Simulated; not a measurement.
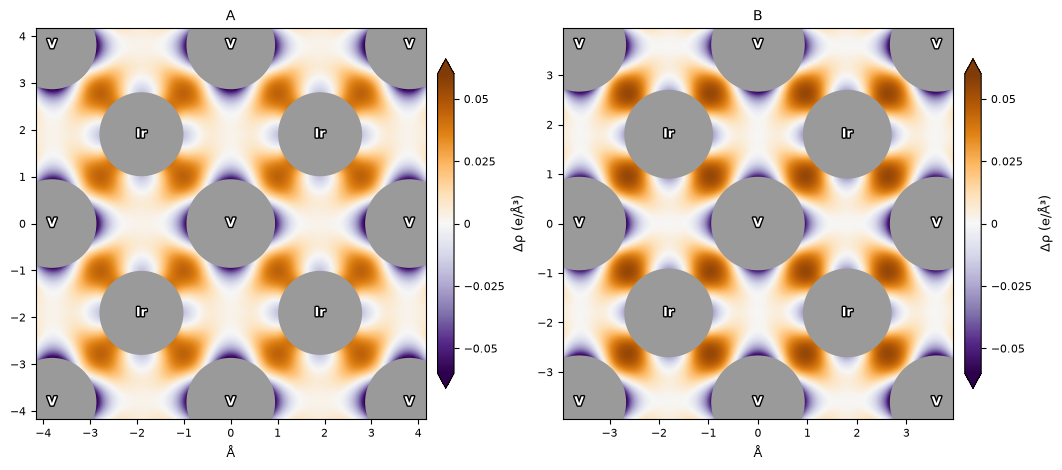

VIr3: deformation density on the (100) plane of the conventional cell at two volumes, with the same fractional coordinates and one colour scale. Grey discs cover the cores.

Space group Pm-3m; spin-polarised.

Level of theory: DFT PBE, scalar-relativistic, plane waves, PAW.

How do the two volumes compare, and how does the bonding charge respond?

Answer. A is the larger cell: B has 85 % of the volume of A.
From A to B, Ir–V goes from 2.70 to 2.55 Å, and Δρ at its midpoint from +0.04 to +0.05 e/Å³.
The pressure is 6 GPa in A and 89 GPa in B.
The rearranged charge is 0.21 e an atom in A and 0.20 e in B.

Run times: 23 s (base cell) and 23 s (scaled cell), on 2 threads of Arm Neoverse V1, on a shared host.
